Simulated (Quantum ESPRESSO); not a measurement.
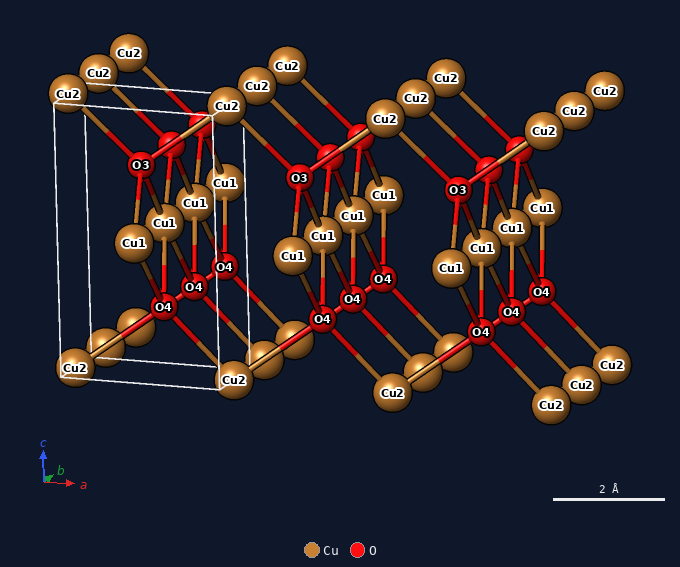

**Figure 1.** The input geometry (ball-and-stick view of the cell of the calculation, repeated 3 × 3 × 1, seen slightly off an axis; atoms are numbered from 1 in the order of the input). An atom can appear more than once, as a periodic image.

# Geometry relaxation, with input and output: CuO (part 1 of 3)

The run: geometry relaxation of CuO (P1, 4 atoms in the cell). Method and program: Kohn-Sham DFT of a periodic cell, revPBE, SG15 PBE 1.2, spin-polarised (Quantum ESPRESSO 7.5).

The structure derives from an entry of the Crystallography Open Database.

Input
```
&CONTROL
  calculation = 'relax'
  prefix = 'pwscf'
  outdir = './tmp'
  pseudo_dir = './pseudo'
  tprnfor = .true.
  disk_io = 'low'
  nstep = 40
  forc_conv_thr = 0.0004
  etot_conv_thr = 1d-05
/
&SYSTEM
  ibrav = 0
  nat = 4
  ntyp = 2
  ecutwfc = 91
  nbnd = 37
  input_dft = 'revpbe'
  occupations = 'smearing'
  smearing = 'mp'
  degauss = 0.01469973
  nspin = 2
  starting_magnetization(1) = 0.0316
  starting_magnetization(2) = 0
/
&ELECTRONS
  conv_thr = 8d-10
  electron_maxstep = 120
  mixing_beta = 0.3
/
&IONS
  ion_dynamics = 'damp'
/
ATOMIC_SPECIES
Cu    63.5460 Cu_ONCV_PBE-1.2.upf
O     15.9990 O_ONCV_PBE-1.2.upf
CELL_PARAMETERS angstrom
   2.3418500000   -1.7113000000    0.0000000000
   2.3418500000    1.7113000000    0.0000000000
  -0.8500274268    0.0000000000    5.0578693947
ATOMIC_POSITIONS crystal
Cu     0.4827990000    0.0073840000    0.5099460000
Cu    -0.0084600000    0.5151730000   -0.0030130000
O      0.4269790000    0.5897430000    0.7504200000
O      0.5777750000    0.4359310000    0.2512660000
K_POINTS automatic
4 4 2 0 0 0
```

Hardware: 1 thread of Intel Xeon @ 2.30GHz (Granite Rapids), 24 GiB of memory available, shared host.

Command:
```bash
OMP_NUM_THREADS=1 pw.x -in pw.in > pw.out
```

Output
```
This program is part of the open-source Quantum ESPRESSO suite
     for quantum simulation of materials; please cite
         "P. Giannozzi et al., J. Phys.:Condens. Matter 21 395502 (2009);
         "P. Giannozzi et al., J. Phys.:Condens. Matter 29 465901 (2017);
         "P. Giannozzi et al., J. Chem. Phys. 152 154105 (2020);
          URL
     in publications or presentations arising from this work. More details at

     IMPORTANT: XC functional enforced from input :
     Exchange-correlation= REVPBE
                           (   1   4   4   4   0   0   0)
     Any further DFT definition will be discarded
     Please, verify this is what you really want

     G-vector sticks info
     --------------------
     sticks:   dense  smooth     PW     G-vecs:    dense   smooth      PW
     Sum         829     829    245                32139    32139    5169

     Using Slab Decomposition

     bravais-lattice index     =            0
     lattice parameter (alat)  =       5.4811  a.u.
     unit-cell volume          =     273.5769 (a.u.)^3
     number of atoms/cell      =            4
     number of atomic types    =            2
     number of electrons       =        50.00
     number of Kohn-Sham states=           37
     kinetic-energy cutoff     =      91.0000  Ry
     charge density cutoff     =     364.0000  Ry
     scf convergence threshold =      8.0E-10
     mixing beta               =       0.3000
     number of iterations used =            8  plain     mixing
     energy convergence thresh.=      1.0E-05
     force convergence thresh. =      4.0E-04
     Exchange-correlation= REVPBE
                           (   1   4   4   4   0   0   0)
     nstep                     =           40

     celldm(1)=   5.481121  celldm(2)=   0.000000  celldm(3)=   0.000000
     celldm(4)=   0.000000  celldm(5)=   0.000000  celldm(6)=   0.000000

     crystal axes: (cart. coord. in units of alat)
               a(1) = (   0.807400  -0.590005   0.000000 )
               a(2) = (   0.807400   0.590005   0.000000 )
               a(3) = (  -0.293064   0.000000   1.743802 )

     reciprocal axes: (cart. coord. in units 2 pi/alat)
               b(1) = (  0.619272 -0.847451  0.104075 )
               b(2) = (  0.619272  0.847451  0.104075 )
               b(3) = ( -0.000000  0.000000  0.573460 )

     PseudoPot. # 1 for Cu read from file:
     Cu_ONCV_PBE-1.2.upf
     Pseudo is Norm-conserving, Zval = 19.0
     Generated using ONCVPSP code by D. R. Hamann
     Using radial grid of  602 points,  6 beta functions with:
                l(1) =   0
                l(2) =   0
                l(3) =   1
                l(4) =   1
                l(5) =   2
                l(6) =   2

     PseudoPot. # 2 for O  read from file:
     O_ONCV_PBE-1.2.upf
     Pseudo is Norm-conserving, Zval =  6.0
     Generated using ONCVPSP code by D. R. Hamann
     Using radial grid of  602 points,  4 beta functions with:
                l(1) =   0
                l(2) =   0
                l(3) =   1
                l(4) =   1

     atomic species   valence    mass     pseudopotential
     Cu               19.00    63.54600     Cu( 1.00)
     O                 6.00    15.99900     O ( 1.00)

     Starting magnetic structure
     atomic species   magnetization
     Cu              0.032
     O               0.000

     No symmetry found

   Cartesian axes

     site n.     atom                  positions (alat units)
         1        Cu     tau(   1) = (   0.2463268  -0.2804972   0.8892447  )
         2        Cu     tau(   2) = (   0.4100029   0.3089460  -0.0052541  )
         3        O      tau(   3) = (   0.6009799   0.0960316   1.3085837  )
         4        O      tau(   4) = (   0.7448289  -0.0836887   0.4381581  )

     number of k points=    20  Methfessel-Paxton smearing, width (Ry)=  0.0147
                       cart. coord. in units 2pi/alat
        k(    1) = (   0.0000000   0.0000000   0.0000000), wk =   0.0312500
        k(    2) = (   0.0000000   0.0000000  -0.2867299), wk =   0.0312500
        k(    3) = (   0.1548180   0.2118626   0.0260188), wk =   0.0625000
        k(    4) = (   0.1548180   0.2118626  -0.2607111), wk =   0.0625000
        k(    5) = (  -0.3096360  -0.4237253  -0.0520375), wk =   0.0312500
        k(    6) = (  -0.3096360  -0.4237253  -0.3387674), wk =   0.0312500
        k(    7) = (   0.3096360   0.0000000   0.0520375), wk =   0.0625000
        k(    8) = (   0.3096360   0.0000000  -0.2346923), wk =   0.0625000
        k(    9) = (  -0.1548180  -0.6355879  -0.0260188), wk =   0.0625000
        k(   10) = (  -0.1548180  -0.6355879  -0.3127486), wk =   0.0625000
        k(   11) = (   0.0000000  -0.4237253   0.0000000), wk =   0.0625000
        k(   12) = (   0.0000000  -0.4237253  -0.2867299), wk =   0.0625000
        k(   13) = (  -0.6192720   0.0000000  -0.1040751), wk =   0.0312500
        k(   14) = (  -0.6192720   0.0000000  -0.3908049), wk =   0.0312500
        k(   15) = (  -0.1548180   0.2118626  -0.0260188), wk =   0.0625000
        k(   16) = (  -0.1548180   0.2118626   0.2607111), wk =   0.0625000
        k(   17) = (   0.3096360  -0.4237253   0.0520375), wk =   0.0312500
        k(   18) = (   0.3096360  -0.4237253   0.3387674), wk =   0.0312500
        k(   19) = (   0.1548180  -0.6355879   0.0260188), wk =   0.0625000
        k(   20) = (   0.1548180  -0.6355879   0.3127486), wk =   0.0625000

     Dense  grid:    32139 G-vectors     FFT dimensions: (  36,  36,  60)

     Generating pointlists ...
     new r_m :   0.2694 (alat units)  1.4764 (a.u.) for type    1
     new r_m :   0.2694 (alat units)  1.4764 (a.u.) for type    2

     Initial potential from superposition of free atoms

     starting charge      49.9448, renormalised to      50.0000
     Starting wfcs are random

     Self-consistent Calculation

     iteration #  1     ecut=    91.00 Ry     beta= 0.30
     Davidson diagonalization with overlap
     ethr =  1.00E-02,  avg # of iterations = 10.2

     Threshold (ethr) on eigenvalues was too large:
     Diagonalizing with lowered threshold

     Davidson diagonalization with overlap
     ethr =  9.19E-04,  avg # of iterations =  1.4

     total energy              =    -794.30714800 Ry
     estimated scf accuracy    <       0.46084680 Ry

     total magnetization       =     0.63 Bohr mag/cell
     absolute magnetization    =     0.65 Bohr mag/cell

     iteration #  2     ecut=    91.00 Ry     beta= 0.30
     Davidson diagonalization with overlap
     ethr =  9.22E-04,  avg # of iterations =  1.3

     total energy              =    -794.36391696 Ry
     estimated scf accuracy    <       0.07707400 Ry

     total magnetization       =     0.40 Bohr mag/cell
     absolute magnetization    =     0.42 Bohr mag/cell

     iteration #  3     ecut=    91.00 Ry     beta= 0.30
     Davidson diagonalization with overlap
     ethr =  1.54E-04,  avg # of iterations =  1.9

     total energy              =    -794.37081767 Ry
     estimated scf accuracy    <       0.02322263 Ry

     total magnetization       =     0.42 Bohr mag/cell
     absolute magnetization    =     0.44 Bohr mag/cell

     iteration #  4     ecut=    91.00 Ry     beta= 0.30
     Davidson diagonalization with overlap
     ethr =  4.64E-05,  avg # of iterations =  1.9

     total energy              =    -794.37093124 Ry
     estimated scf accuracy    <       0.02947197 Ry

     total magnetization       =     0.38 Bohr mag/cell
     absolute magnetization    =     0.40 Bohr mag/cell

     iteration #  5     ecut=    91.00 Ry     beta= 0.30
     Davidson diagonalization with overlap
     ethr =  4.64E-05,  avg # of iterations =  1.0

     total energy              =    -794.37354711 Ry
     estimated scf accuracy    <       0.00716902 Ry

     total magnetization       =     0.38 Bohr mag/cell
     absolute magnetization    =     0.40 Bohr mag/cell

     iteration #  6     ecut=    91.00 Ry     beta= 0.30
     Davidson diagonalization with overlap
     ethr =  1.43E-05,  avg # of iterations =  1.2

     total energy              =    -794.37424392 Ry
     estimated scf accuracy    <       0.00217397 Ry

     total magnetization       =     0.36 Bohr mag/cell
     absolute magnetization    =     0.38 Bohr mag/cell

     iteration #  7     ecut=    91.00 Ry     beta= 0.30
     Davidson diagonalization with overlap
     ethr =  4.35E-06,  avg # of iterations =  1.3

     total energy              =    -794.37445783 Ry
     estimated scf accuracy    <       0.00010918 Ry

     total magnetization       =     0.33 Bohr mag/cell
     absolute magnetization    =     0.35 Bohr mag/cell

     iteration #  8     ecut=    91.00 Ry     beta= 0.30
     Davidson diagonalization with overlap
     ethr =  2.18E-07,  avg # of iterations =  1.6

     total energy              =    -794.37448715 Ry
     estimated scf accuracy    <       0.00005626 Ry

     total magnetization       =     0.32 Bohr mag/cell
     absolute magnetization    =     0.34 Bohr mag/cell

     iteration #  9     ecut=    91.00 Ry     beta= 0.30
     Davidson diagonalization with overlap
     ethr =  1.13E-07,  avg # of iterations =  1.6

     total energy              =    -794.37451649 Ry
     estimated scf accuracy    <       0.00001265 Ry

     total magnetization       =     0.30 Bohr mag/cell
     absolute magnetization    =     0.31 Bohr mag/cell

     iteration # 10     ecut=    91.00 Ry     beta= 0.30
     Davidson diagonalization with overlap
     ethr =  2.53E-08,  avg # of iterations =  1.5

     total energy              =    -794.37451767 Ry
     estimated scf accuracy    <       0.00000755 Ry

     total magnetization       =     0.28 Bohr mag/cell
     absolute magnetization    =     0.30 Bohr mag/cell

[... 129 further cycles ...]
     iteration #  2     ecut=    91.00 Ry     beta= 0.30
     Davidson diagonalization with overlap
     ethr =  1.25E-08,  avg # of iterations =  1.0

     total energy              =    -794.37846526 Ry
     estimated scf accuracy    <       0.00000287 Ry

     total magnetization       =     0.26 Bohr mag/cell
     absolute magnetization    =     0.27 Bohr mag/cell

     iteration #  3     ecut=    91.00 Ry     beta= 0.30
     Davidson diagonalization with overlap
     ethr =  5.74E-09,  avg # of iterations =  1.0

     total energy              =    -794.37846486 Ry
     estimated scf accuracy    <       0.00000719 Ry

     total magnetization       =     0.25 Bohr mag/cell
     absolute magnetization    =     0.27 Bohr mag/cell

     iteration #  4     ecut=    91.00 Ry     beta= 0.30
     Davidson diagonalization with overlap
     ethr =  5.74E-09,  avg # of iterations =  1.0

     total energy              =    -794.37846543 Ry
     estimated scf accuracy    <       0.00000053 Ry

     total magnetization       =     0.25 Bohr mag/cell
     absolute magnetization    =     0.27 Bohr mag/cell

     iteration #  5     ecut=    91.00 Ry     beta= 0.30
     Davidson diagonalization with overlap
     ethr =  1.05E-09,  avg # of iterations =  1.0

     total energy              =    -794.37846548 Ry
     estimated scf accuracy    <       0.00000005 Ry

     total magnetization       =     0.25 Bohr mag/cell
     absolute magnetization    =     0.27 Bohr mag/cell

     iteration #  6     ecut=    91.00 Ry     beta= 0.30
     Davidson diagonalization with overlap
     ethr =  1.05E-10,  avg # of iterations =  1.0

     total energy              =    -794.37846549 Ry
     estimated scf accuracy    <       0.00000002 Ry

     total magnetization       =     0.25 Bohr mag/cell
     absolute magnetization    =     0.27 Bohr mag/cell

     iteration #  7     ecut=    91.00 Ry     beta= 0.30
     Davidson diagonalization with overlap
     ethr =  3.17E-11,  avg # of iterations =  1.1

     total energy              =    -794.37846549 Ry
     estimated scf accuracy    <          5.0E-09 Ry

     total magnetization       =     0.25 Bohr mag/cell
     absolute magnetization    =     0.27 Bohr mag/cell

     iteration #  8     ecut=    91.00 Ry     beta= 0.30
     Davidson diagonalization with overlap
     ethr =  1.01E-11,  avg # of iterations =  1.0

     total energy              =    -794.37846549 Ry
     estimated scf accuracy    <          3.7E-09 Ry

     total magnetization       =     0.25 Bohr mag/cell
     absolute magnetization    =     0.26 Bohr mag/cell

     iteration #  9     ecut=    91.00 Ry     beta= 0.30
     Davidson diagonalization with overlap
     ethr =  7.34E-12,  avg # of iterations =  1.9

     total energy              =    -794.37846548 Ry
     estimated scf accuracy    <          2.6E-09 Ry

     total magnetization       =     0.25 Bohr mag/cell
     absolute magnetization    =     0.26 Bohr mag/cell

     iteration # 10     ecut=    91.00 Ry     beta= 0.30
     Davidson diagonalization with overlap
     ethr =  5.13E-12,  avg # of iterations =  2.3

     total energy              =    -794.37846550 Ry
     estimated scf accuracy    <          9.8E-10 Ry

     total magnetization       =     0.25 Bohr mag/cell
     absolute magnetization    =     0.26 Bohr mag/cell

     iteration # 11     ecut=    91.00 Ry     beta= 0.30
     Davidson diagonalization with overlap
     ethr =  1.97E-12,  avg # of iterations =  2.2

     Magnetic moment per site  (integrated on atomic sphere of radius R)
     atom   1 (R=0.269)  charge= 16.3270  magn=  0.0810
     atom   2 (R=0.269)  charge= 16.3270  magn=  0.0812
     atom   3 (R=0.269)  charge=  5.2073  magn=  0.0426
     atom   4 (R=0.269)  charge=  5.2067  magn=  0.0424

     End of self-consistent calculation

 ------ SPIN UP ------------

          k = 0.0000 0.0000 0.0000 (  4029 PWs)   bands (ev):

   -99.7638 -99.7631 -57.4009 -57.3988 -57.3287 -57.3217 -56.8595 -56.8586
    -7.1941  -5.8558   4.5933   7.1360   7.5312   9.4762   9.5673   9.6130
     9.7267   9.8529  10.0841  10.2323  10.4246  10.5667  10.6525  11.1519
    12.9142  13.6590  14.6216  19.0223  20.9584  26.5738  28.5140  29.1916
    29.5489  30.0191  31.0607  31.7410  33.4459

          k = 0.0000 0.0000-0.2867 (  4024 PWs)   bands (ev):

   -99.7637 -99.7632 -57.3999 -57.3997 -57.3258 -57.3248 -56.8592 -56.8588
    -6.5914  -6.5885   6.6777   6.6843   7.4879   7.4919   8.7720   8.7738
    10.0152  10.0219  10.4283  10.4296  10.6029  10.6049  11.2606  11.2692
    12.9302  12.9316  16.7877  16.7934  24.6941  24.6983  27.4169  27.4413
    30.0354  30.0529  31.3955  31.4316  34.0227

          k = 0.1548 0.2119 0.0260 (  4009 PWs)   bands (ev):

   -99.7634 -99.7628 -57.4051 -57.3998 -57.3284 -57.3231 -56.8638 -56.8591
    -6.8309  -5.7462   5.1737   6.9725   7.0371   7.5018   8.8196   9.1364
     9.9252  10.1311  10.4063  10.5711  10.6033  10.9477  10.9673  11.1680
    12.6286  13.3075  16.4741  19.5610  21.1403  22.9937  26.3603  27.4557
    29.1063  30.2431  31.5459  32.1615  34.0729

          k = 0.1548 0.2119-0.2607 (  4017 PWs)   bands (ev):

   -99.7633 -99.7629 -57.4052 -57.3997 -57.3265 -57.3251 -56.8638 -56.8591
    -6.4045  -6.2560   6.1015   6.8173   7.3117   7.4698   7.7997   9.0424
     9.9356  10.1312  10.4111  10.4628  10.7405  10.9293  11.1653  11.3216
    11.8493  13.1761  17.7003  18.2599  23.4112  23.5056  25.0278  26.5111
    28.9331  30.3131  31.1757  32.6630  33.7139

          k =-0.3096-0.4237-0.0520 (  4028 PWs)   bands (ev):

   -99.7629 -99.7626 -57.4104 -57.3999 -57.3270 -57.3254 -56.8687 -56.8590
    -6.4234  -5.6325   5.5246   5.7716   7.0289   7.5095   8.2315   8.4428
    10.2315  10.2710  10.4864  10.5235  10.7641  11.1990  11.2698  11.3954
    12.7363  12.9640  17.6338  19.2389  19.7889  24.0823  24.2616  25.7665
    28.3292  29.6818  32.5432  33.7962  35.1916

          k =-0.3096-0.4237-0.3388 (  4010 PWs)   bands (ev):

   -99.7629 -99.7626 -57.4107 -57.3997 -57.3270 -57.3254 -56.8687 -56.8590
    -6.1831  -5.9150   5.5524   6.5433   6.6336   7.1796   8.2276   9.6098
     9.6419  10.0931  10.4328  10.4560  10.5912  10.6620  11.0543  11.2159
    12.6555  13.4198  17.9877  19.4852  20.8926  21.5402  25.9550  27.3870
    27.6739  29.5322  31.3705  31.4660  34.0716

          k = 0.3096 0.0000 0.0520 (  3995 PWs)   bands (ev):

   -99.7631 -99.7625 -57.4053 -57.4042 -57.3296 -57.3230 -56.8641 -56.8622
    -6.6073  -5.7148   5.5930   6.9652   7.2793   7.4711   7.7398   9.1130
    10.1117  10.1154  10.3717  10.5194  10.5425  10.9581  11.0074  11.4704
    12.2745  13.0844  16.8314  19.6900  21.8208  22.7199  26.1174  27.9831
    28.4818  28.5475  30.2956  30.5245  32.3377

          k = 0.3096 0.0000-0.2347 (  4008 PWs)   bands (ev):

   -99.7630 -99.7626 -57.4061 -57.4034 -57.3268 -57.3259 -56.8637 -56.8626
    -6.2761  -6.1001   6.2588   6.3391   7.4655   7.7027   8.1986   8.5743
    10.0816  10.1140  10.2818  10.3995  10.8535  10.8576  11.0523  11.1158
    11.9752  12.7040  17.9554  18.3334  23.2599  24.8834  25.2260  26.2165
    28.5482  28.9249  29.8129  30.3264  32.2780

          k =-0.1548-0.6356-0.0260 (  4003 PWs)   bands (ev):

   -99.7627 -99.7622 -57.4105 -57.4045 -57.3288 -57.3246 -56.8681 -56.8630
    -6.1903  -5.5999   5.7542   6.2181   7.1915   7.2579   7.5981   8.4248
    10.2721  10.3689  10.4084  10.4976  10.7982  10.8755  11.1020  11.5837
    11.8264  13.4094  18.0751  19.0695  21.2499  22.5588  24.5174  25.5835
    26.9554  29.3187  31.3014  32.3781  33.3236

          k =-0.1548-0.6356-0.3127 (  4009 PWs)   bands (ev):

   -99.7626 -99.7622 -57.4104 -57.4047 -57.3273 -57.3261 -56.8679 -56.8632
    -5.9894  -5.8261   6.0161   6.6033   6.8315   7.0334   7.6846   8.4658
    10.2233  10.2497  10.4001  10.5616  10.6282  10.8919  11.1402  11.3926
    12.3235  12.7483  18.2258  19.0718  21.9623  22.1696  25.6133  26.2034
    27.0331  28.5213  30.2069  31.8430  32.6155

          k = 0.0000-0.4237 0.0000 (  4028 PWs)   bands (ev):

   -99.7630 -99.7625 -57.4065 -57.4037 -57.3269 -57.3257 -56.8644 -56.8633
    -6.4437  -5.6327   5.7928   6.6488   6.9229   7.1045   7.3439   8.9216
    10.1888  10.4002  10.4878  10.5494  10.7779  10.8384  11.1266  11.2132
    11.9481  13.4539  18.1994  19.0547  22.4104  22.7035  23.4917  26.0108
    26.4650  29.5048  33.4321  34.6729  34.7409

          k = 0.0000-0.4237-0.2867 (  4014 PWs)   bands (ev):
```

Timing: the revPBE relaxation behind this (4 atoms in its input) needed 9.3 min of wall time on one thread of Intel Xeon 6985P-C (Granite Rapids). The machine was shared, so the time is rough.
